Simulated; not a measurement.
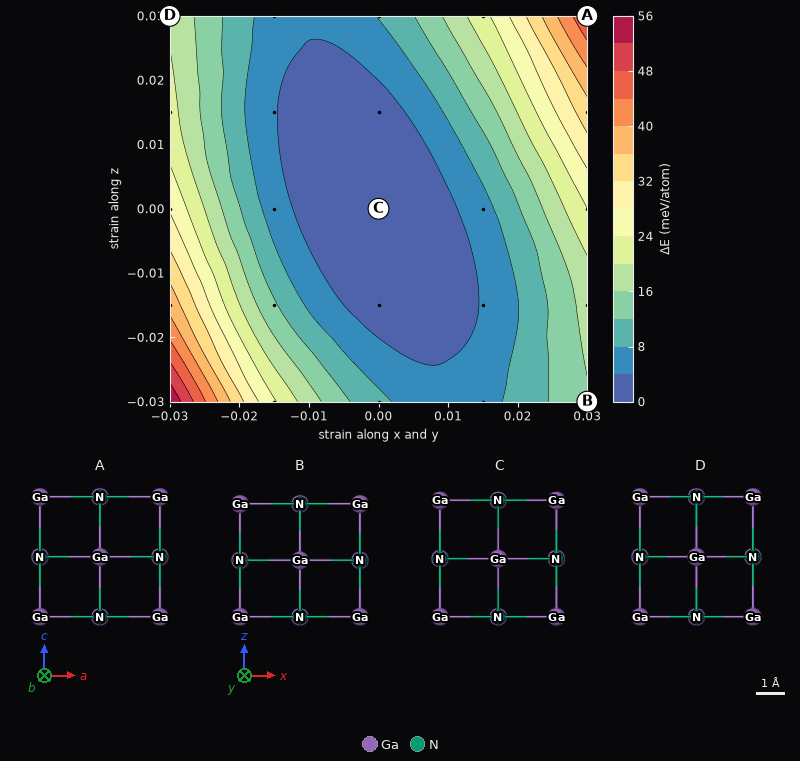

A crystal of GaN (Fm-3m): the cell is strained equally along x and y and separately along z, with the atoms kept at their fractional coordinates. x, y and z are the Cartesian axes of the input. The map is interpolated between the computed points (dots). The lettered frames are marked on it. The picture is a ball-and-stick view of the conventional cell (4 times the calculation's cell), seen along the b axis. Lengths and directions refer to the drawn axes.

Level of theory: DFT PBE, scalar-relativistic, plane waves, PAW. Settings: plane-wave cutoff 420 eV; k-point mesh 14 × 14 × 14; occupations gaussian; smearing width 0.05 eV; no spin polarisation. Energies (free energies at the smearing named) are counted from the cell as listed in its source, which wasn't relaxed.

> Describe the energy landscape.

In pairs of (strain along x and y; strain along z): the lowest computed point lies at (0.000, 0.000) (0.0 meV/atom), the highest at (−0.030, −0.030) (55.4 meV/atom). The valley is tilted: raising the in-plane strain is made harder by raising the strain along z. Over the ranges scanned the energy rises more along the first axis, the in-plane strain. The pressure runs from −15.2 GPa at (0.030, 0.030) to 23.2 GPa at (−0.030, −0.030). The band gap on the mesh, 0.41 eV in the reference, closes at 6 of the 24 computed points. The frames lie at A (0.030, 0.030): 47.6 meV/atom, B (0.030, −0.030): 15.5 meV/atom, C (0.000, 0.000): 0.0 meV/atom, D (−0.030, 0.030): 19.3 meV/atom.

The computed points:

Rows: strain along x and y; columns: strain along z; values in meV/atom; a dash marks a point that wasn't computed.

|  | −0.030 | −0.015 | 0.000 | 0.015 | 0.030 |
| --- | --- | --- | --- | --- | --- |
| −0.030 | 55.4 | 38.7 | 27.7 | 21.5 | 19.3 |
| −0.015 | 24.5 | 12.6 | 6.2 | 4.3 | 6.2 |
| 0.000 | 9.0 | 2.0 | 0.0 | 2.3 | 8.2 |
| 0.015 | 6.8 | 4.3 | 6.7 | – | 22.7 |
| 0.030 | 15.5 | 17.5 | 24.0 | 34.2 | 47.6 |

Time and hardware: 24 of the runs behind this (PBE single point; inputs of 2 atoms) needed 1.6 to 4.7 s of wall time each (median 3.6 s), on one thread (processor not recorded). The program was a development build.
